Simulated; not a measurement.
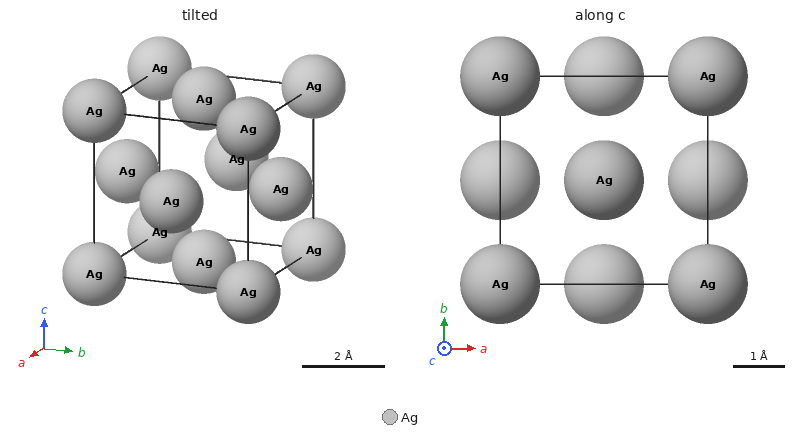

The image is a spheres-only drawing of a crystal, viewed slightly off an axis and along the c axis. The parallelepiped is the drawn cell (a repeat of the simulation cell). Cell: a = 4.086 Å, b = 4.086 Å, c = 4.147 Å, α = 90.00°, β = 90.00°, γ = 90.00°.

The element is silver. Strictly the space group is I4/mmm (No. 139, within 0.01 Å). It is a distorted form of a face-centred cubic structure, space group Fm-3m (No. 225) within 0.25 Å: face-centred cubic (Cu type). The cell holds four atoms. Ag is coordinated by twelve Ag in a cuboctahedral arrangement at about 2.9 Å.

Provenance: a structure as deposited in the Crystallography Open Database. The cell was then strained or its atoms displaced on purpose. It was the input of a calculation with the program.

At this level of theory the run's own cell isn't at rest (stretched, at -4 GPa), so its distances can differ from those at equilibrium, the more so the softer the solid.

Run time: the PBEsol single point behind this took 6.3 s on one thread of Intel Xeon Platinum 8488C (Sapphire Rapids), with a peak memory of 0.45 GiB. The host was shared, so the time is rough. The program was a development build.
